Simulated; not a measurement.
Al$_{14}$CrN$_{16}$: geometry relaxation (part 2 of 4)

Al$_{14}$CrN$_{16}$ (defect cell, 31 atoms in the cell); DFT PBE, scalar-relativistic, plane waves, PAW, spin-polarised; cutoff 420 eV, 2×2×2 k-mesh, Gaussian smearing of 0.02 eV, collinear spins. The structure derives from a Materials Project entry. It belongs to a series of runs on one base structure; here: Cr on a Al site beside a Al vacancy, charge +0, atoms relaxed.

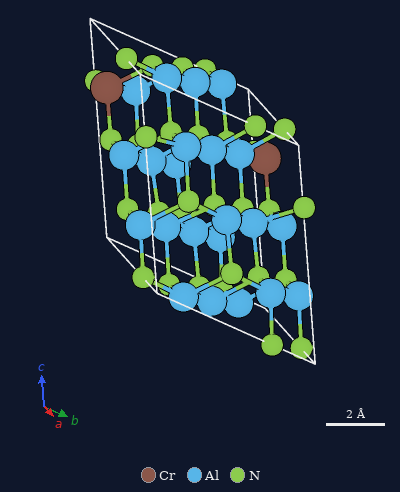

**Figure 1.** The geometry at step 5 of the log (ball-and-stick view of the cell of the calculation, seen slightly off an axis).

**Output, continued**
```
SCF iter   1: F=—  HF=-17096.711044 eV  |F-HF|=—  |Δ(HF+E_count)|=         —  Δρ=6.42e-2 (↑6.18e-2 ↓6.42e-2)  dr2=6.42e1  dr2_m=3.46e-1  M=1.502 μB ∫|m|=2.935 μB  β_m=0.30  ethr=3.10e-3  ⟨swp⟩=6.0  Hψ=2593  notcnv=0  defer=64
Mixer restart at iter 1: flushing history
preconditioner: auto → Resta (q_TF=auto, 2.340 Å⁻¹)  ε∞=4.0  [insulator: Δε(μ)=0.032 eV  Ē_g=13.025 eV  σ=0.020 eV  W_gap=0.57  n_scr=78 (ndim 8)  ℏωp=22.7 eV  f_vac=0.000  D(μ)=21.86/eV (n_scr^D=224)  ε∞_Penn≈4.0]
spin=Collinear: Resta preconditioning applied to the charge; magnetization (m = ρ↑ − ρ↓) channel mixes plain (no charge-response kernel on spin).
SCF iter   2: F=—  HF=-17082.825682 eV  |F-HF|=—  |Δ(HF+E_count)|=    1.39e1  Δρ=3.60e-2 (↑3.40e-2 ↓3.60e-2)  dr2=2.06e1  dr2_m=1.80e-1  M=1.856 μB ∫|m|=2.817 μB  β_m=0.42  ethr=3.10e-3  ⟨swp⟩=2.3  Hψ=1127  notcnv=0  defer=159
preconditioner: auto → Kerker (q_TF=auto, 2.340 Å⁻¹)  [metal: Δε(μ)=0.018 eV  Ē_g=12.493 eV  σ=0.020 eV  W_gap=0.47  n_scr=78 (ndim 8)  ℏωp=22.7 eV  f_vac=0.000  D(μ)=13.56/eV (n_scr^D=134)]
spin=Collinear: Kerker preconditioning applied to the charge; magnetization (m = ρ↑ − ρ↓) channel mixes plain (no charge-response kernel on spin).
SCF iter   3: F=—  HF=-17080.595605 eV  |F-HF|=—  |Δ(HF+E_count)|=    2.23e0  Δρ=2.92e-2 (↑2.85e-2 ↓2.92e-2)  dr2=1.27e1  dr2_m=4.37e-2  M=2.000 μB ∫|m|=2.605 μB  β_m=0.37  ethr=3.10e-3  ⟨swp⟩=2.8  Hψ=1008  notcnv=0  defer=159
SCF iter   4: F=—  HF=-17079.122602 eV  |F-HF|=—  |Δ(HF+E_count)|=    1.47e0  Δρ=1.95e-2 (↑1.95e-2 ↓1.70e-2)  dr2=3.58e0  dr2_m=1.80e-1  M=1.063 μB ∫|m|=2.758 μB  β_m=0.65  ethr=3.10e-3  ⟨swp⟩=2.0  Hψ=821  notcnv=0  defer=163
SCF iter   5: F=—  HF=-17078.932051 eV  |F-HF|=—  |Δ(HF+E_count)|=   1.91e-1  Δρ=1.29e-2 (↑1.29e-2 ↓9.50e-3)  dr2=1.78e0  dr2_m=5.50e-2  M=1.501 μB ∫|m|=2.760 μB  β_m=0.59  ethr=2.63e-3  ⟨swp⟩=2.0  Hψ=934  notcnv=0  defer=164
SCF iter   6: F=—  HF=-17078.865584 eV  |F-HF|=—  |Δ(HF+E_count)|=   6.65e-2  Δρ=6.89e-3 (↑4.28e-3 ↓6.89e-3)  dr2=2.31e-1  dr2_m=6.00e-2  M=0.622 μB ∫|m|=2.981 μB  β_m=0.73  ethr=1.31e-3  ⟨swp⟩=2.0  Hψ=736  notcnv=0  defer=161
SCF iter   7: F=—  HF=-17079.085705 eV  |F-HF|=—  |Δ(HF+E_count)|=         —  Δρ=8.98e-3 (↑8.98e-3 ↓7.22e-3)  dr2=3.99e-1  dr2_m=1.52e-1  M=-0.000 μB ∫|m|=3.388 μB  β_m=0.73  ethr=1.70e-4  ⟨swp⟩=2.0  Hψ=939  notcnv=0  defer=164
Mixer restart at iter 7: flushing history
SCF iter   8: F=—  HF=-17079.126447 eV  |F-HF|=—  |Δ(HF+E_count)|=   4.07e-2  Δρ=1.44e-2 (↑1.44e-2 ↓3.15e-3)  dr2=8.89e-1  dr2_m=1.85e-1  M=-0.000 μB ∫|m|=3.893 μB  β_m=0.60  ethr=1.70e-4  ⟨swp⟩=2.5  Hψ=1029  notcnv=0  defer=164
SCF iter   9: F=—  HF=-17079.089569 eV  |F-HF|=—  |Δ(HF+E_count)|=   3.69e-2  Δρ=3.27e-3 (↑3.27e-3 ↓2.93e-3)  dr2=5.49e-2  dr2_m=2.46e-2  M=-0.000 μB ∫|m|=3.616 μB  β_m=0.65  ethr=1.70e-4  ⟨swp⟩=2.0  Hψ=1102  notcnv=0  defer=168
preconditioner: auto → Resta (q_TF=auto, 2.340 Å⁻¹)  ε∞=4.5  [insulator: Δε(μ)=0.078 eV  Ē_g=12.141 eV  σ=0.020 eV  W_gap=0.99  n_scr=78 (ndim 8)  ℏωp=22.7 eV  f_vac=0.000  D(μ)=0.30/eV (n_scr^D=0)  ε∞_Penn≈4.5]
spin=Collinear: Resta preconditioning applied to the charge; magnetization (m = ρ↑ − ρ↓) channel mixes plain (no charge-response kernel on spin).
SCF iter  10: F=—  HF=-17079.093564 eV  |F-HF|=—  |Δ(HF+E_count)|=         —  Δρ=2.54e-3 (↑2.54e-3 ↓9.05e-4)  dr2=2.25e-2  dr2_m=7.73e-3  M=-0.000 μB ∫|m|=3.760 μB  β_m=0.73  ethr=4.04e-5  ⟨swp⟩=2.3  Hψ=979  notcnv=0  defer=168
Mixer restart at iter 10: flushing history
SCF iter  11: F=—  HF=-17079.094982 eV  |F-HF|=—  |Δ(HF+E_count)|=   1.42e-3  Δρ=2.05e-3 (↑2.05e-3 ↓7.41e-4)  dr2=1.94e-2  dr2_m=3.32e-3  M=0.000 μB ∫|m|=3.671 μB  β_m=0.64  ethr=1.66e-5  ⟨swp⟩=2.0  Hψ=1076  notcnv=0  defer=168
SCF iter  12: F=—  HF=-17079.096448 eV  |F-HF|=—  |Δ(HF+E_count)|=   1.47e-3  Δρ=7.88e-4 (↑7.88e-4 ↓4.61e-4)  dr2=2.67e-3  dr2_m=8.07e-4  M=-0.000 μB ∫|m|=3.730 μB  β_m=0.65  ethr=1.43e-5  ⟨swp⟩=2.0  Hψ=1092  notcnv=0  defer=168
SCF iter  13: F=—  HF=-17079.096204 eV  |F-HF|=—  |Δ(HF+E_count)|=   2.44e-4  Δρ=2.46e-4 (↑2.46e-4 ↓1.09e-4)  dr2=2.42e-4  dr2_m=6.98e-5  M=-0.000 μB ∫|m|=3.705 μB  β_m=0.68  ethr=1.96e-6  ⟨swp⟩=2.0  Hψ=1054  notcnv=0  defer=168
SCF iter  14: F=—  HF=-17079.096215 eV  |F-HF|=—  |Δ(HF+E_count)|=   1.14e-5  Δρ=9.92e-5 (↑9.92e-5 ↓6.87e-5)  dr2=5.88e-5  dr2_m=9.46e-6  M=-0.000 μB ∫|m|=3.707 μB  β_m=0.68  ethr=1.78e-7  ⟨swp⟩=2.2  Hψ=907  notcnv=0  defer=168
SCF iter  15: F=—  HF=-17079.096231 eV  |F-HF|=—  |Δ(HF+E_count)|=   1.55e-5  Δρ=2.55e-5 (↑2.34e-5 ↓2.55e-5)  dr2=4.15e-6  dr2_m=9.95e-7  M=0.000 μB ∫|m|=3.708 μB  β_m=0.80  ethr=4.33e-8  ⟨swp⟩=2.0  Hψ=954  notcnv=0  defer=168
SCF iter  16: F=—  HF=-17079.096233 eV  |F-HF|=—  |Δ(HF+E_count)|=   2.10e-6  Δρ=1.67e-5 (↑1.67e-5 ↓1.00e-5)  dr2=1.89e-6  dr2_m=1.92e-7  M=-0.000 μB ∫|m|=3.708 μB  β_m=0.71  ethr=3.05e-9  ⟨swp⟩=2.0  Hψ=962  notcnv=0  defer=168
SCF iter  17: F=-17079.096232 eV  HF=-17079.096233 eV  |F-HF|=1.01e-6  |Δ(HF+E_count)|=   2.03e-7  Δρ=1.32e-5 (↑1.32e-5 ↓3.32e-6)  dr2=1.25e-6  dr2_m=1.02e-7  M=-0.000 μB ∫|m|=3.708 μB  ethr=1.39e-9  ⟨swp⟩=19.3  Hψ=5566  notcnv=0
SCF 1 converged in 17 iterations: F = -17079.096232 eV  dr2 = 1.25e-6
  greatest PAW one-centre occupation: 1.000 electrons in one spin orbital (limit 2), on the Cr atom at site 0 (counted from 0), in its partial waves of l = 0
relax step   1: F+E_penalty+E_count = -17079.09623183 eV  Δ(F+E_penalty+E_count) = +0.000e0 eV  max|allowed force component| = 2.344e0 eV/Å  Δτ_max = 0.0000 Å  (17 SCF iters, dr2 threshold 1.00e-5 eV, accepted)
Initial density: handed on by an earlier stage of this run
Starting moments: Σ|m| = 3 μB on 1 of 31 sites; this step starts from the density that it was given
Initial wavefunctions: those handed on with the density
iter 1 solved again at ethr=2.48e-4 eV; its pass at ethr=3.10e-3 eV (dr2=3.38e-1 eV) is discarded
SCF iter   1: F=—  HF=-17079.902832 eV  |F-HF|=—  |Δ(HF+E_count)|=         —  Δρ=1.03e-2 (↑1.03e-2 ↓6.00e-3)  dr2=3.46e-1  dr2_m=1.37e-1  M=-0.000 μB ∫|m|=3.283 μB  β_m=0.30  ethr=2.48e-4  ⟨swp⟩=1.0  Hψ=2017  notcnv=0  defer=168
preconditioner: auto → Resta (q_TF=auto, 2.340 Å⁻¹)  ε∞=4.5  [insulator: Δε(μ)=0.029 eV  Ē_g=12.214 eV  σ=0.020 eV  W_gap=0.69  n_scr=78 (ndim 8)  ℏωp=22.7 eV  f_vac=0.000  D(μ)=11.39/eV (n_scr^D=78)  ε∞_Penn≈4.5]
spin=Collinear: Resta preconditioning applied to the charge; magnetization (m = ρ↑ − ρ↓) channel mixes plain (no charge-response kernel on spin).
SCF iter   2: F=—  HF=-17079.949371 eV  |F-HF|=—  |Δ(HF+E_count)|=   4.65e-2  Δρ=6.45e-3 (↑6.45e-3 ↓4.40e-3)  dr2=1.34e-1  dr2_m=6.14e-2  M=-0.000 μB ∫|m|=3.315 μB  β_m=0.53  ethr=2.48e-4  ⟨swp⟩=2.0  Hψ=645  notcnv=0  defer=168
SCF iter   3: F=—  HF=-17080.022425 eV  |F-HF|=—  |Δ(HF+E_count)|=   7.31e-2  Δρ=3.69e-3 (↑3.69e-3 ↓1.22e-3)  dr2=4.08e-2  dr2_m=1.58e-2  M=0.000 μB ∫|m|=3.192 μB  β_m=0.50  ethr=9.88e-5  ⟨swp⟩=2.5  Hψ=946  notcnv=0  defer=168
SCF iter   4: F=—  HF=-17080.023065 eV  |F-HF|=—  |Δ(HF+E_count)|=   6.40e-4  Δρ=7.56e-4 (↑7.56e-4 ↓6.17e-4)  dr2=3.52e-3  dr2_m=5.96e-4  M=0.000 μB ∫|m|=3.236 μB  β_m=0.69  ethr=3.00e-5  ⟨swp⟩=2.0  Hψ=1134  notcnv=0  defer=168
SCF iter   5: F=—  HF=-17080.023453 eV  |F-HF|=—  |Δ(HF+E_count)|=   3.88e-4  Δρ=2.31e-4 (↑2.31e-4 ↓1.64e-4)  dr2=4.12e-4  dr2_m=3.82e-5  M=0.000 μB ∫|m|=3.237 μB  β_m=0.68  ethr=2.59e-6  ⟨swp⟩=2.0  Hψ=918  notcnv=0  defer=168
SCF iter   6: F=—  HF=-17080.023491 eV  |F-HF|=—  |Δ(HF+E_count)|=   3.85e-5  Δρ=1.56e-4 (↑1.56e-4 ↓7.54e-5)  dr2=1.18e-4  dr2_m=2.29e-5  M=-0.000 μB ∫|m|=3.238 μB  β_m=0.78  ethr=3.03e-7  ⟨swp⟩=2.0  Hψ=837  notcnv=0  defer=168
SCF iter   7: F=—  HF=-17080.023513 eV  |F-HF|=—  |Δ(HF+E_count)|=   2.21e-5  Δρ=4.55e-5 (↑4.55e-5 ↓3.45e-5)  dr2=1.89e-5  dr2_m=1.72e-6  M=-0.000 μB ∫|m|=3.236 μB  β_m=0.77  ethr=8.68e-8  ⟨swp⟩=2.0  Hψ=823  notcnv=0  defer=168
SCF iter   8: F=—  HF=-17080.023518 eV  |F-HF|=—  |Δ(HF+E_count)|=   5.15e-6  Δρ=1.17e-4 (↑1.17e-4 ↓1.41e-5)  dr2=8.97e-5  dr2_m=9.29e-6  M=-0.000 μB ∫|m|=3.232 μB  β_m=0.77  ethr=1.39e-8  ⟨swp⟩=18.5  Hψ=5507  notcnv=0
SCF iter   9: F=-17080.023491 eV  HF=-17080.023516 eV  |F-HF|=2.47e-5  |Δ(HF+E_count)|=   2.43e-6  Δρ=6.15e-5 (↑6.15e-5 ↓1.14e-5)  dr2=2.71e-5  dr2_m=2.19e-6  M=-0.000 μB ∫|m|=3.233 μB  ethr=1.39e-8  ⟨swp⟩=9.3  Hψ=3805  notcnv=0
SCF 2 converged in 9 iterations: F = -17080.023491 eV  dr2 = 2.71e-5
relax step   2: F+E_penalty+E_count = -17080.02349117 eV  Δ(F+E_penalty+E_count) = -9.273e-1 eV  max|allowed force component| = 1.425e0 eV/Å  Δτ_max = 0.1539 Å  (9 SCF iters, dr2 threshold 1.00e-4 eV, accepted)
[... from here on the SCF iterations and repeated set-up lines of each step are left out, up to the last step ...]
SCF 3 converged in 9 iterations: F = -17080.502051 eV  dr2 = 4.26e-6
relax step   3: F+E_penalty+E_count = -17080.50205104 eV  Δ(F+E_penalty+E_count) = -4.786e-1 eV  max|allowed force component| = 1.386e0 eV/Å  Δτ_max = 0.1798 Å  (9 SCF iters, dr2 threshold 1.00e-4 eV, accepted)
SCF 4 converged in 10 iterations: F = -17080.542771 eV  dr2 = 1.73e-6
relax step   4: F+E_penalty+E_count = -17080.54277055 eV  Δ(F+E_penalty+E_count) = -4.072e-2 eV  max|allowed force component| = 9.816e-1 eV/Å  Δτ_max = 0.0605 Å  (10 SCF iters, dr2 threshold 1.00e-4 eV, accepted)
SCF 5 converged in 13 iterations: F = -17080.613513 eV  dr2 = 6.10e-7
relax step   5: F+E_penalty+E_count = -17080.61351337 eV  Δ(F+E_penalty+E_count) = -7.074e-2 eV  max|allowed force component| = 1.895e-1 eV/Å  Δτ_max = 0.0439 Å  (13 SCF iters, dr2 threshold 1.00e-4 eV, accepted)
SCF 6 converged in 14 iterations: F = -17080.621652 eV  dr2 = 5.31e-9
relax step   6: F+E_penalty+E_count = -17080.62165151 eV  Δ(F+E_penalty+E_count) = -8.138e-3 eV  max|allowed force component| = 2.203e-1 eV/Å  Δτ_max = 0.0295 Å  (14 SCF iters, dr2 threshold 2.24e-6 eV, accepted)
SCF 7 converged in 16 iterations: F = -17080.629132 eV  dr2 = 1.15e-6
relax step   7: F+E_penalty+E_count = -17080.62913212 eV  Δ(F+E_penalty+E_count) = -7.481e-3 eV  max|allowed force component| = 4.546e-2 eV/Å  Δτ_max = 0.0167 Å  (16 SCF iters, dr2 threshold 3.03e-6 eV, accepted)
SCF 8 converged in 13 iterations: F = -17080.629479 eV  dr2 = 1.22e-8
relax step   8: F+E_penalty+E_count = -17080.62947911 eV  Δ(F+E_penalty+E_count) = -3.470e-4 eV  max|allowed force component| = 3.539e-2 eV/Å  Δτ_max = 0.0077 Å  (13 SCF iters, accepted)
SCF iter   1: F=—  HF=-17080.629967 eV  |F-HF|=—  |Δ(HF+E_count)|=         —  Δρ=2.45e-4 (↑2.45e-4 ↓2.41e-4)  dr2=7.46e-4  dr2_m=4.24e-5  M=0.000 μB ∫|m|=0.001 μB  β_m=0.65  ethr=3.49e-6  ⟨swp⟩=2.2  Hψ=1128  notcnv=0  defer=168
preconditioner: auto → Resta (q_TF=auto, 2.340 Å⁻¹)  ε∞=4.5  [insulator: Δε(μ)=0.238 eV  Ē_g=12.178 eV  σ=0.020 eV  W_gap=1.00  n_scr=78 (ndim 8)  ℏωp=22.7 eV  f_vac=0.001  D(μ)=0.00/eV (n_scr^D=0)  ε∞_Penn≈4.5]
spin=Collinear: Resta preconditioning applied to the charge; magnetization (m = ρ↑ − ρ↓) channel mixes plain (no charge-response kernel on spin).
SCF iter   2: F=—  HF=-17080.629718 eV  |F-HF|=—  |Δ(HF+E_count)|=   2.49e-4  Δρ=1.79e-4 (↑1.79e-4 ↓1.79e-4)  dr2=5.04e-4  dr2_m=5.76e-6  M=0.000 μB ∫|m|=0.000 μB  β_m=0.36  ethr=5.48e-7  ⟨swp⟩=2.0  Hψ=1140  notcnv=0  defer=168
SCF iter   3: F=—  HF=-17080.629692 eV  |F-HF|=—  |Δ(HF+E_count)|=   2.53e-5  Δρ=6.57e-5 (↑6.57e-5 ↓6.40e-5)  dr2=2.63e-5  dr2_m=6.97e-6  M=0.000 μB ∫|m|=0.000 μB  β_m=0.56  ethr=3.70e-7  ⟨swp⟩=2.3  Hψ=774  notcnv=0  defer=168
SCF iter   4: F=—  HF=-17080.629736 eV  |F-HF|=—  |Δ(HF+E_count)|=   4.42e-5  Δρ=2.59e-5 (↑2.57e-5 ↓2.59e-5)  dr2=1.47e-5  dr2_m=3.73e-7  M=0.000 μB ∫|m|=0.000 μB  β_m=0.70  ethr=1.93e-8  ⟨swp⟩=2.0  Hψ=1014  notcnv=0  defer=168
SCF iter   5: F=—  HF=-17080.629755 eV  |F-HF|=—  |Δ(HF+E_count)|=   1.89e-5  Δρ=2.00e-5 (↑1.99e-5 ↓2.00e-5)  dr2=9.27e-6  dr2_m=2.28e-9  M=0.000 μB ∫|m|=0.000 μB  β_m=0.76  ethr=1.08e-8  ⟨swp⟩=2.0  Hψ=844  notcnv=0  defer=168
SCF iter   6: F=—  HF=-17080.629759 eV  |F-HF|=—  |Δ(HF+E_count)|=   3.64e-6  Δρ=1.24e-5 (↑1.23e-5 ↓1.24e-5)  dr2=3.16e-6  dr2_m=8.47e-11  M=0.000 μB ∫|m|=0.000 μB  β_m=0.62  ethr=6.81e-9  ⟨swp⟩=2.0  Hψ=1014  notcnv=0  defer=168
SCF iter   7: F=—  HF=-17080.629758 eV  |F-HF|=—  |Δ(HF+E_count)|=   9.70e-7  Δρ=4.72e-6 (↑4.72e-6 ↓4.60e-6)  dr2=2.17e-7  dr2_m=2.25e-10  M=0.000 μB ∫|m|=0.000 μB  β_m=0.74  ethr=2.32e-9  ⟨swp⟩=2.0  Hψ=994  notcnv=0  defer=168
SCF iter   8: F=—  HF=-17080.629758 eV  |F-HF|=—  |Δ(HF+E_count)|=   4.54e-7  Δρ=2.08e-6 (↑2.08e-6 ↓1.95e-6)  dr2=5.93e-8  dr2_m=2.66e-11  M=0.000 μB ∫|m|=0.000 μB  β_m=0.65  ethr=1.60e-10  ⟨swp⟩=2.0  Hψ=1014  notcnv=0  defer=168
SCF iter   9: F=—  HF=-17080.629758 eV  |F-HF|=—  |Δ(HF+E_count)|=   2.94e-8  Δρ=5.84e-7 (↑5.84e-7 ↓4.82e-7)  dr2=4.33e-9  dr2_m=2.35e-11  M=0.000 μB ∫|m|=0.000 μB  β_m=0.75  ethr=4.36e-11  ⟨swp⟩=2.0  Hψ=1014  notcnv=0  defer=168
SCF iter  10: F=-17080.629758 eV  HF=-17080.629758 eV  |F-HF|=1.49e-10  |Δ(HF+E_count)|=   1.07e-9  Δρ=1.67e-7 (↑1.67e-7 ↓1.43e-7)  dr2=3.44e-10  dr2_m=7.71e-12  M=0.000 μB ∫|m|=0.000 μB  ethr=3.18e-12  ⟨swp⟩=10.3  Hψ=3843  notcnv=0
the starting moments were not kept: the SCF closed with an absolute magnetisation of 1.0e-4 μB, where they sum to 3 μB in size (1 site). That is at most 0.1 of that sum. Measured as dr2_m measures the in/out step, that magnetisation stands 2.9e-9 eV from none, at or under the dr2_threshold of 1.0e-7 eV: it is no larger than a step whose dr2_m would equal this threshold.
SCF 9 converged in 10 iterations: F = -17080.629758 eV  dr2 = 3.44e-10
```

Timing: a run of the PBE relaxation behind this (31 atoms in its input) took 38 s of wall time on 4 threads of AMD EPYC 9R45 (Zen 5), with a peak memory of 1.2 GiB. The command was `dft run input.yaml --threads 4 --pin off --max-ram 8192MiB --backend cpu --events-out ev --progress --plain --runs-dir out`. The host was shared with other jobs. The program was a development build.
